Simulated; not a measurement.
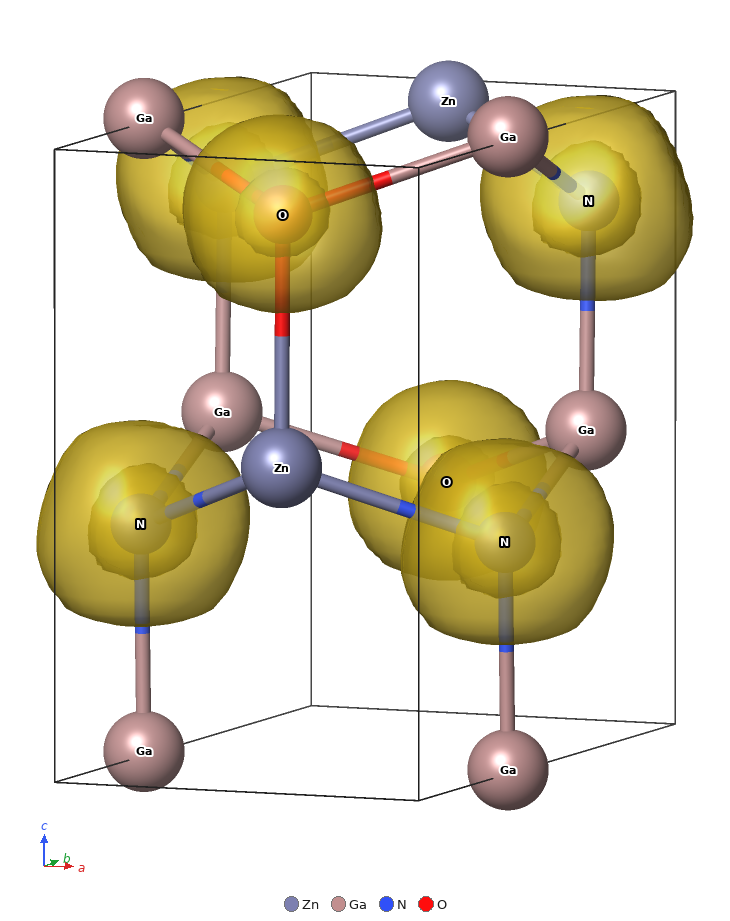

*ZnGaNO. Isosurface of the ELF at 0.7 (yellow), seen slightly off an axis. Only the valence region is drawn (cores and ρ < 0.01 e/Å³ removed). Sticks mark near contacts.*

Space group Pmc2₁; a structure from a database of computed crystals, not necessarily the ambient phase; started from the database structure prototype, which need not be the ambient phase; computed pressure about 6 GPa in this cell.

These are results of DFT, PBE with spin-orbit coupling, plane waves, PAW, not measurements.

> Describe the localisation domains.

The ELF exceeds this value in two regions wrapped around N (the valence shell of each) and two regions wrapped around O (the valence shell of each), counted in one cell of 8 atoms. Any copies at cell faces, edges or corners count once. Along the contacts the grid gives the following. Ga–N (1.89 Å): the ELF peaks at about 0.85 in the valence shell of N, 0.6 Å from its nucleus, and is about 0.50 at the midpoint. Zn–N (1.96 Å): the ELF peaks at about 0.85 in the valence shell of N, 0.6 Å from its nucleus, and is about 0.35 at the midpoint.

> Does the calculation give a band gap?

It is gapped, with a Kohn–Sham gap of 0.44 eV on the k-point mesh, an upper bound to the gap of this method.

The run behind this (8 atoms in its input) needed 2.2 min of wall time on 4 threads of Intel Xeon at 2.5 GHz (Skylake/Cascade Lake), with a peak memory of 1.7 GiB. Launch command: `dft run input.yaml --threads 4 --pin off --max-ram 5529MiB --backend cpu --events-out ev --progress --plain --runs-dir out`. The host was shared, so the time is rough. The program was a development build.
